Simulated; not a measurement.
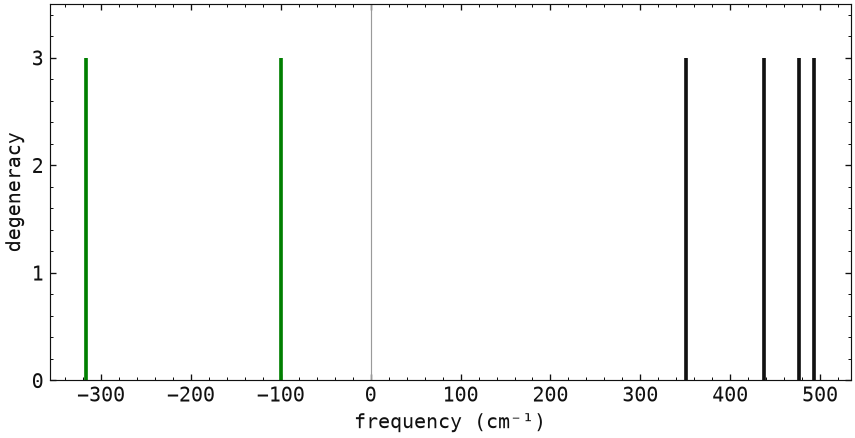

Caption: Zone-centre optical phonon frequencies (the three acoustic modes are left out) for W₃N₄, space group Pm-3m (No. 221). Imaginary frequencies are drawn as negative.

Six modes are imaginary, the softest at 316.9i cm⁻¹, so the structure is dynamically unstable. The highest mode lies at 493.4 cm⁻¹. The optical modes lie at 316.9i (×3), 99.5i (×3), 350.8 (×3), 437.1 (×3), 476.0 (×3), 493.4 (×3) cm⁻¹.

Method: harmonic phonon frequencies at the zone centre with atoms at rest in the given cell, without the long-range term of polar modes, the three translations left out, imaginary frequencies are negative; plane waves with PAW datasets, Γ-centred k mesh. Level: PBEsol, no spin polarisation.

- wave cutoff: 420 eV
- k mesh: 8×8×8
- occupations: Fermi–Dirac
- smearing width: 0.15 eV
- pressure: 8 GPa
- phonon method: linear response

The given structure:
```
W N
1.0
     4.15231    0.00000    0.00000
     0.00000    4.15231    0.00000
     0.00000    0.00000    4.15231
W N
3 4
Direct
  0.50000 0.50000 0.00000
  0.00000 0.50000 0.50000
  0.50000 0.00000 0.50000
  0.50000 0.50000 0.50000
  0.50000 0.00000 0.00000
  0.00000 0.50000 0.00000
  0.00000 0.00000 0.50000
```

Note: metal sensitive to the k mesh.

Input of the run:
```
crystal:
  lattice:
    - [4.1523139214, 0.0, 0.0]
    - [0.0, 4.1523139214, 0.0]
    - [0.0, 0.0, 4.1523139214]
  atoms:
    - { symbol: W, position: [0.5, 0.5, 0.0] }
    - { symbol: W, position: [0.0, 0.5, 0.5] }
    - { symbol: W, position: [0.5, 0.0, 0.5] }
    - { symbol: "N", position: [0.5, 0.5, 0.5] }
    - { symbol: "N", position: [0.5, 0.0, 0.0] }
    - { symbol: "N", position: [0.0, 0.5, 0.0] }
    - { symbol: "N", position: [0.0, 0.0, 0.5] }
basis:
  ecutwfc: 420
kpoints:
  mp_grid: { grid: [8, 8, 8] }
hamiltonian:
  xc: pbesol
scf:
  occupations: { method: fermi_dirac, width: 0.15 }
output:
  eigenvalues: true
phonons:
  method: dfpt
  eigenvectors: true
```

Command:
```bash
dft run input.yaml --threads 2 --pin off --max-ram 7168MiB --backend cpu --events-out ev --progress --plain --runs-dir out
```

Cost: the PBEsol phonon run behind this took 2 min of wall time on 2 threads of Arm Neoverse V1, with a peak memory of 1.3 GiB. The host was shared, so the time is rough. The program was a development build.
